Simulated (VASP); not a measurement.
**NaCrO$_{2}$: a changed input and its effect**

System: NaCrO$_{2}$ (4 atoms in the cell).
Method of run A: Kohn-Sham DFT of a periodic cell, PBE with rVV10, VASP PAW PBE potentials, recommended, spin-polarised (VASP 6.6.1).

The structure derives from a Materials Project entry. 

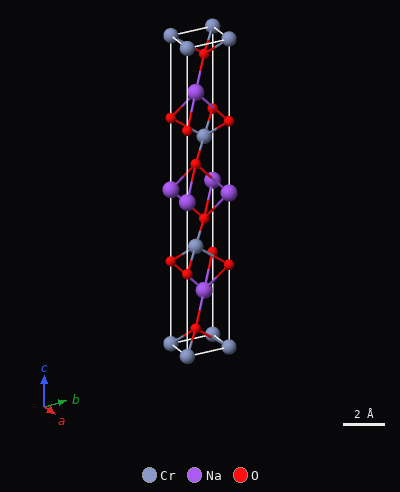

Figure 1. The starting structure (ball-and-stick view of the cell 3 times as large as that of the calculation, set on its symmetry axes, seen slightly off an axis).

## INCAR, run A
```
ALGO = Fast
BPARAM = 10.0
CPARAM = 0.0093
EDIFF = 1E-6
EDIFFG = -0.02
ENCUT = 600
GGA = PE
IBRION = 2
ISIF = 3
ISMEAR = -1
ISPIN = 2
IVDW_NL = 2
LASPH = T
LCHARG = F
LMAXMIX = 4
LORBIT = 11
LREAL = F
LUSE_VDW = T
LWAVE = F
MAGMOM = 3 0 0 0
NELM = 150
NSW = 40
PREC = Accurate
SIGMA = 0.05
```

## KPOINTS, run A
```
k-points
0
Gamma
  10 10 10
```

## POSCAR, run A
```
NaCrO2
1.0
    1.4954021916      0.8633708579      5.2541103959
   -1.4954021916      0.8633708579      5.2541103959
    0.0000000000     -1.7267417157      5.2541103959
Cr Na O
1 1 2
Direct
    0.0000000000      0.0000000000      0.0000000000
    0.5000000000      0.5000000000      0.5000000000
    0.7328037200      0.7328037200      0.7328037200
    0.2671962800      0.2671962800      0.2671962800
```

Command:
```bash
cat potpaw_PBE.64/Cr_pv/POTCAR potpaw_PBE.64/Na_pv/POTCAR potpaw_PBE.64/O/POTCAR > POTCAR
mpirun -np 1 vasp_std > vasp.out
```

Hardware: 1 thread of Intel Xeon (Granite Rapids), 64 GiB of memory available, shared host.

## OSZICAR and lines of OUTCAR (run A)
```
N       E                     dE             d eps       ncg     rms          rms(c)
DAV:   1     0.380423554408E+03    0.38042E+03   -0.18629E+04  9760   0.203E+03
DAV:   2     0.255500854650E+01   -0.37787E+03   -0.35477E+03 10346   0.524E+02
DAV:   3    -0.318927794084E+02   -0.34448E+02   -0.33720E+02 11538   0.158E+02
DAV:   4    -0.328210790835E+02   -0.92830E+00   -0.92558E+00 11066   0.268E+01
DAV:   5    -0.328476571361E+02   -0.26578E-01   -0.26565E-01 12701   0.426E+00    0.222E+01
RMM:   6    -0.281501442072E+02    0.46975E+01   -0.30200E+01 10419   0.394E+01    0.173E+01
RMM:   7    -0.272795758464E+02    0.87057E+00   -0.40011E+00 10084   0.174E+01    0.982E+00
[...]
RMM:   9    -0.272494673931E+02   -0.47871E-08   -0.48191E-07  5811   0.645E-03
   4 F= -.27249467E+02 E0= -.27249467E+02  d E =-.984060E-03  mag=     3.0000
       N       E                     dE             d eps       ncg     rms          rms(c)
DAV:   1    -0.272499405763E+02   -0.47319E-03   -0.10753E-01 12216   0.262E+00    0.162E-01
RMM:   2    -0.272496358662E+02    0.30471E-03   -0.23851E-03 10254   0.468E-01    0.132E-01
RMM:   3    -0.272496302686E+02    0.55976E-05   -0.48907E-04 10163   0.175E-01    0.498E-02
RMM:   4    -0.272496202260E+02    0.10043E-04   -0.14740E-04 11751   0.101E-01    0.233E-02
RMM:   5    -0.272496171380E+02    0.30881E-05   -0.22173E-05 10476   0.392E-02    0.141E-02
RMM:   6    -0.272496175346E+02   -0.39662E-06   -0.93661E-06  9251   0.276E-02
   5 F= -.27249618E+02 E0= -.27249618E+02  d E =-.113420E-02  mag=     3.0000
[... from OUTCAR:]
  free energy    TOTEN  =       -27.24961753 eV
  energy without entropy =      -27.24961748  energy(sigma->0) =      -27.24961751
 E-fermi :   6.3091     XC(G=0): -11.2601     alpha+bet :-13.2994
  free  energy   TOTEN  =       -27.2496175346 eV
  energy  without entropy=      -27.2496174756  energy(sigma->0) =      -27.24961751
```

For run B the input was changed thus:
```diff
+EDIFF = 1E-7
+NELM = 120
-BPARAM = 10.0
-CPARAM = 0.0093
-EDIFF = 1E-6
+IVDW = 2
-IVDW_NL = 2
-LUSE_VDW = T
-NELM = 150
-k-points
+Automatic mesh
```

What does this change do to the results?

The total energies belong to different models, so their difference says nothing on which is more stable or more accurate. The gap on the mesh goes from 1.37 to 1.17 eV. The volume per atom goes from 10.38 to 9.63 Å³. The SCF takes 108 iterations over all geometry steps against 52. On the same kind of shared host run B took about 1.7 times as long.

## OSZICAR and lines of OUTCAR (run B)
```
N       E                     dE             d eps       ncg     rms          rms(c)
DAV:   1     0.379745625717E+03    0.37975E+03   -0.18643E+04  9760   0.203E+03
DAV:   2     0.138843813965E+01   -0.37836E+03   -0.35516E+03 10354   0.524E+02
DAV:   3    -0.330601778219E+02   -0.34449E+02   -0.33730E+02 11563   0.158E+02
DAV:   4    -0.339850985960E+02   -0.92492E+00   -0.92250E+00 11030   0.268E+01
DAV:   5    -0.340115689272E+02   -0.26470E-01   -0.26455E-01 12725   0.426E+00    0.221E+01
RMM:   6    -0.292123236591E+02    0.47992E+01   -0.29912E+01 10420   0.391E+01    0.171E+01
RMM:   7    -0.284073234632E+02    0.80500E+00   -0.39575E+00 10084   0.173E+01    0.982E+00
[...]
   9 F= -.30697011E+02 E0= -.30697011E+02  d E =-.531953E-03  mag=     3.0000
       N       E                     dE             d eps       ncg     rms          rms(c)
DAV:   1    -0.282576606622E+02   -0.70678E-03   -0.57174E-03 11339   0.724E-01    0.118E-01
RMM:   2    -0.282575861354E+02    0.74527E-04   -0.10070E-04  9923   0.976E-02    0.733E-02
RMM:   3    -0.282575775637E+02    0.85717E-05   -0.23780E-05 10463   0.443E-02    0.292E-02
RMM:   4    -0.282575730966E+02    0.44671E-05   -0.10612E-05 10574   0.252E-02    0.243E-02
RMM:   5    -0.282575723967E+02    0.69993E-06   -0.21103E-06 11530   0.138E-02    0.144E-02
RMM:   6    -0.282575721226E+02    0.27405E-06   -0.92273E-07  9607   0.826E-03    0.214E-03
RMM:   7    -0.282575721237E+02   -0.10591E-08   -0.22523E-07  7013   0.423E-03
  10 F= -.30697087E+02 E0= -.30697087E+02  d E =-.607983E-03  mag=     3.0000
[... from OUTCAR:]
  energy without entropy =      -28.25757177  energy(sigma->0) =      -28.25757195
 E-fermi :   7.0109     XC(G=0): -11.6074     alpha+bet :-14.3280
  external pressure =       -0.62 kB  Pullay stress =        0.00 kB
  free  energy   TOTEN  =       -30.6970872189 eV
  energy  without entropy=      -30.6970868691  energy(sigma->0) =      -30.69708704
```

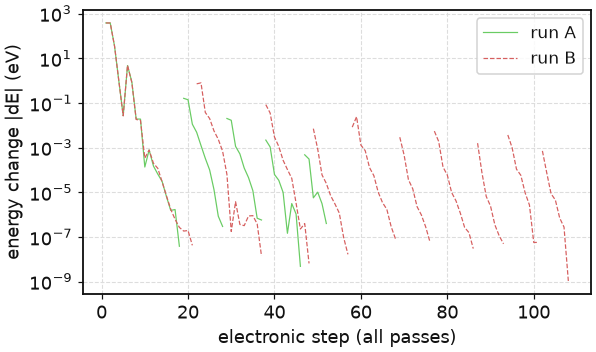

Figure 2. Convergence of the two runs: energy change |dE| against the electronic step. A break in a curve parts two SCF passes. Run A takes 52 steps in all, and run B takes 108.

## The two runs side by side

| quantity | run A | run B |
| --- | --- | --- |
| outcome | converged | converged |
| free energy per atom (eV) | −6.8124 | −7.6743 |
| gap on the mesh (eV) | 1.37 | 1.17 |
| net moment of the cell (μB) | 3.00 | 3.00 |
| pressure (GPa) | 0.05 | −0.06 |
| volume per atom (Å³) | 10.38 | 9.63 |
| largest force (eV/Å) | 0.006 | 0.010 |
| SCF iterations | 52 | 108 |
| irreducible k-points | 116 | 116 |

For both runs: Semilocal DFT without U tends to delocalise the d electrons of such compounds and to underestimate the gap. For run B: The volume changed by more than 5 % on the plane waves of the start, so the result carries a basis error; a second relaxation from the end is advised.

Time and hardware: of two timed runs behind this (inputs of 4 atoms), the shorter needed 30 min of wall time and the longer 51 min, on one MPI rank of Intel Xeon 6975P-C (Granite Rapids). The machines were shared, so the times are rough.
